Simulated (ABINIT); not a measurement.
## Dielectric calculation of BN (part 3 of 3)

The same run, continued: BN (P6₃/mmc, 4 atoms in the cell); Kohn-Sham DFT of a periodic cell, PBE, PseudoDojo NC SR PBE v0.4.1 standard, no spin polarisation (ABINIT 10.8.3); cutoff 1142.88 eV, 10×10×4 k-mesh, fixed occupations. The structure derives from an entry of the Crystallography Open Database.

Geometry of the input (Å; fractional positions):
```
2.4982  0.0000  0.0000
-1.2491  2.1635  0.0000
0.0000  0.0000  6.6357
N  0.6667  0.3333  0.2500
N  0.3333  0.6667  0.7500
B  0.6667  0.3333  0.7500
B  0.3333  0.6667  0.2500
```

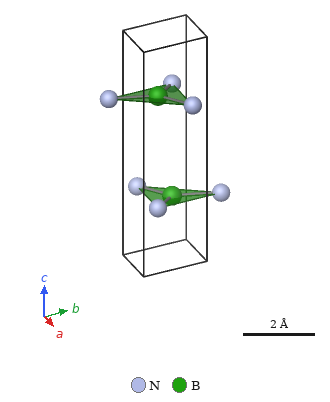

Figure 1. The structure as given in the input (polyhedral view of the cell of the calculation, seen slightly off an axis; polyhedra are completed across the faces of the cell).

**File anaddb.abo, continued**
```
================================================================================

 Dielectric Tensor and Effective Charges

 anaddb : Zero the imaginary part of the Dynamical Matrix at Gamma,
   and impose the ASR on the effective charges

 The violation of the charge neutrality conditions
 by the effective charges is as follows :
    atom        electric field
 displacement     direction
       1               1       -0.000420        0.000000
       1               2        0.000000        0.000000
       1               3        0.000000        0.000000
       2               1       -0.000000        0.000000
       2               2       -0.000420        0.000000
       2               3        0.000000        0.000000
       3               1        0.000000        0.000000
       3               2        0.000000        0.000000
       3               3        0.000054        0.000000

 Effective charge tensors after
 imposition of the charge neutrality (if requested by user),
 and eventual restriction to some part :
   atom    displacement
         1         1   -2.699134E+00    0.000000E+00    0.000000E+00
         1         2   -7.584994E-18   -2.699134E+00    0.000000E+00
         1         3    0.000000E+00    0.000000E+00   -7.542526E-01
         2         1   -2.699134E+00    0.000000E+00    0.000000E+00
         2         2   -7.584994E-18   -2.699134E+00    0.000000E+00
         2         3    0.000000E+00    0.000000E+00   -7.542526E-01
         3         1    2.699134E+00    0.000000E+00    0.000000E+00
         3         2    7.584994E-18    2.699134E+00    0.000000E+00
         3         3    0.000000E+00    0.000000E+00    7.542526E-01
         4         1    2.699134E+00    0.000000E+00    0.000000E+00
         4         2    7.584994E-18    2.699134E+00    0.000000E+00
         4         3    0.000000E+00    0.000000E+00    7.542526E-01
 Now, the imaginary part of the dynamical matrix is zeroed

================================================================================

 anaddb : the run completed successfully.
```

**Results in brief**

```csv
quantity,value
outcome,converged
space group (tolerance 0.01 Å),P6₃/mmc (194)
electrons treated,16
free energy,−729.6672 eV
Fermi energy of the self-consistent step,2.876 eV
pressure,4.75 GPa
largest force (length of the vector),under 0.001 eV/Å
"ε∞ (xx, yy, zz)","4.69, 4.69, 2.68"
Born charges (mean of the diagonal),"N1, N2 (−2.05 e); B3, B4 (2.05 e)"
```

Hardware: one thread of Arm Neoverse V1. The host was shared with other jobs.
